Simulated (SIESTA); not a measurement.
# A series of single points on SiO2

System: SiO2 (Imma, 12 atoms in the cell).
Method: Kohn-Sham DFT of a periodic cell, PBEsol, PseudoDojo 0.4 standard, converted to PSML, no spin polarisation (SIESTA 5.4.2).

The 7 runs differ only in the geometry, by an even scaling of the cell at fixed fractional positions. The structure derives from a Materials Project entry.

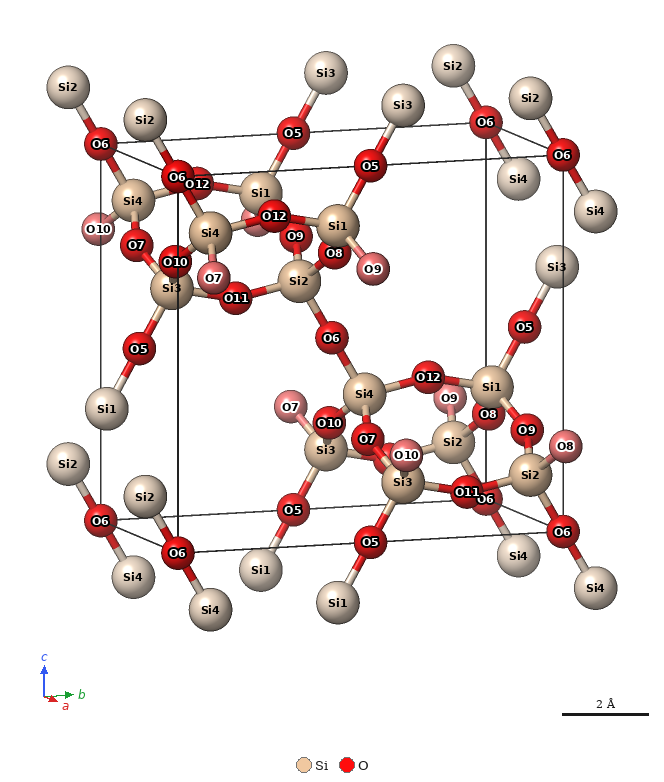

Figure 1. The structure of run 4 (ball-and-stick view of the cell 2 times as large as that of the calculation, set on its symmetry axes, seen slightly off an axis; neighbours outside the cell are drawn fainter; atoms are numbered from 1 in the order of the input). An atom can appear more than once, as a periodic image.

**Input of run 4**
```
SystemName                      SiO2
SystemLabel                     SiO2
NumberOfSpecies                 2
NumberOfAtoms                   12
%block ChemicalSpeciesLabel
  1  14 Si
  2   8 O
%endblock ChemicalSpeciesLabel

LatticeConstant                 1.0 Ang
%block LatticeVectors
    -2.6233364600     4.7767535050     4.4416747250
     2.6233364600    -4.7767535050     4.4416747250
     2.6233364600     4.7767535050    -4.4416747250
%endblock LatticeVectors
AtomicCoordinatesFormat         Fractional
%block AtomicCoordinatesAndAtomicSpecies
     0.2603409800     0.8449448900     0.4153960900  1  Si
     0.0704512000     0.1550551100     0.9153960900  1  Si
     0.7396590200     0.1550551100     0.5846039100  1  Si
     0.9295488000     0.8449448900     0.0846039100  1  Si
     0.5000000000     0.0000000000     0.5000000000  2  O
     0.0000000000     0.0000000000     0.0000000000  2  O
     0.7931754100     0.0000000000     0.2931754100  2  O
     0.2068245900     0.5000000000     0.2068245900  2  O
     0.2068245900     0.0000000000     0.7068245900  2  O
     0.7931754100     0.5000000000     0.7931754100  2  O
     0.8693111300     0.1193111300     0.7500000000  2  O
     0.1306888700     0.8806888700     0.2500000000  2  O
%endblock AtomicCoordinatesAndAtomicSpecies

%block kgrid.MonkhorstPack
    4   0   0  0.0
    0   4   0  0.0
    0   0   4  0.0
%endblock kgrid.MonkhorstPack
XC.Functional                   GGA
XC.Authors                      PBEsol
PAO.BasisSize                   DZP
PAO.EnergyShift                 0.003 Ry
Mesh.Cutoff                     800 Ry
OccupationFunction              FD
ElectronicTemperature           0.05 eV
MaxSCFIterations                120
SCF.MustConverge                false
SCF.Mixer.Method                Pulay
SCF.Mixer.Weight                0.25
SCF.Mixer.History               8
SCF.DM.Tolerance                5.0e-05
SCF.H.Tolerance                 1.0e-03 eV
WriteForces                     true
Charge.Mulliken                 end
```

Command:
```bash
siesta < SiO2.fdf > SiO2.out 2>&1
```

Lattice vectors (Å) and fractional positions of run 4:
```
  -2.623336    4.776754    4.441675
   2.623336   -4.776754    4.441675
   2.623336    4.776754   -4.441675
Si  0.260341  0.844945  0.415396
Si  0.070451  0.155055  0.915396
Si  0.739659  0.155055  0.584604
Si  0.929549  0.844945  0.084604
O   0.500000  0.000000  0.500000
O   0.000000  0.000000  0.000000
O   0.793175 -0.000000  0.293175
O   0.206825  0.500000  0.206825
O   0.206825  0.000000  0.706825
O   0.793175  0.500000  0.793175
O   0.869311  0.119311  0.750000
O   0.130689  0.880689  0.250000
```

Run 6 differs from it as follows:
```diff
-    -2.6233364600     4.7767535050     4.4416747250
-     2.6233364600    -4.7767535050     4.4416747250
-     2.6233364600     4.7767535050    -4.4416747250
+    -2.6578580038     4.8396127333     4.5001245163
+     2.6578580038    -4.8396127333     4.5001245163
+     2.6578580038     4.8396127333    -4.5001245163
```

**Results, with one run withheld**

```csv
run,volume per atom (Å³),"free energy per atom, from the lowest run given (meV)",pressure (GPa),gap on the mesh (eV)
1,17.440,66.59,13.78,7.31
2,17.811,38.88,10.21,7.11
3,18.182,19.04,6.98,6.88
4,18.553,6.31,4.07,6.64
5,18.924,0.00,1.43,6.40
6,19.295,?,?,?
7,19.666,4.40,−3.17,5.89
```

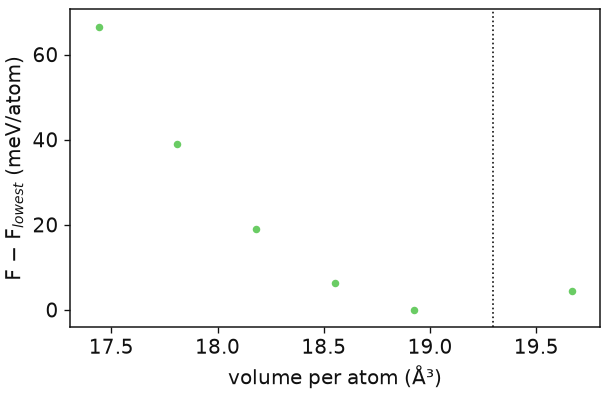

Figure 2. Free energy per atom of the runs given; the dotted line marks run 6.

Fit the runs given and predict run 6.

A cubic polynomial in V^(−2/3) (the Birch–Murnaghan form), fitted to the 6 runs given, misses them by at most 0.01 meV per atom. With x = V^(−2/3) − 0.14345 Å⁻², it reads F = 10.556 + 6234.9 x + 8.4641e+05 x² + 96887 x³ (meV per atom). At run 6 it gives −0.45 meV per atom, and the run itself gives −0.46. The slope of the fit gives a pressure −dF/dV of −0.99 GPa there, and the run prints −0.98 GPa. The fit has its minimum at 19.138 Å³ per atom, where V d²F/dV² gives 123 GPa. Cell shape and fractional positions are held, so this is the stiffness under even scaling; the relaxed bulk modulus wasn't computed. The gap on the mesh goes, without turning, from 7.31 eV in run 1 to 5.89 eV in run 7; run 6 has 6.14 eV. These are gaps of this functional on this mesh, which can miss the band edges; they aren't the measured gap.

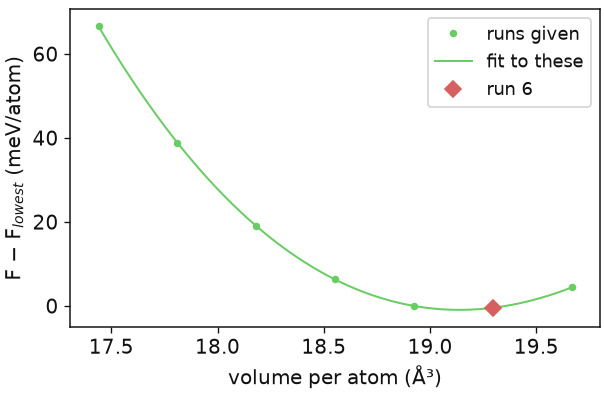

Figure 3. The fit and the withheld run.

**Some lines of the output (run 6)**
```
[...]
outcell: Cell volume (Ang**3)        :    231.5405
stepf: Fermi-Dirac step function
siesta: Etot    =     -4046.947885
siesta: FreeEng =     -4046.947885
        iscf     Eharris(eV)        E_KS(eV)     FreeEng(eV)     dDmax    Ef(eV) dHmax(eV)
siesta: E_KS(eV) =            -4060.1278
siesta: E_KS - E_eggbox =     -4060.1278
siesta: Etot    =     -4060.127811
siesta: FreeEng =     -4060.127811
siesta:         Fermi =      -5.152408
siesta: Cell volume =        231.540469 Ang**3
    Orbital volume contribution        =           6.773980 eV
```

Notes: Points of doubt noted for this run: mulliken charges of long orbitals. With a small basis of atomic orbitals these values can differ much from converged plane-wave results.

Cost: 7 timed runs behind this (PBEsol single point; inputs of 12 atoms) needed 3.6 to 4.3 min of wall time each (median 3.9 min), on one thread of Arm Neoverse V1. Launch command of the longest: `siesta SiO2.fdf > SiO2.out 2>&1`. The hosts were shared with other jobs.
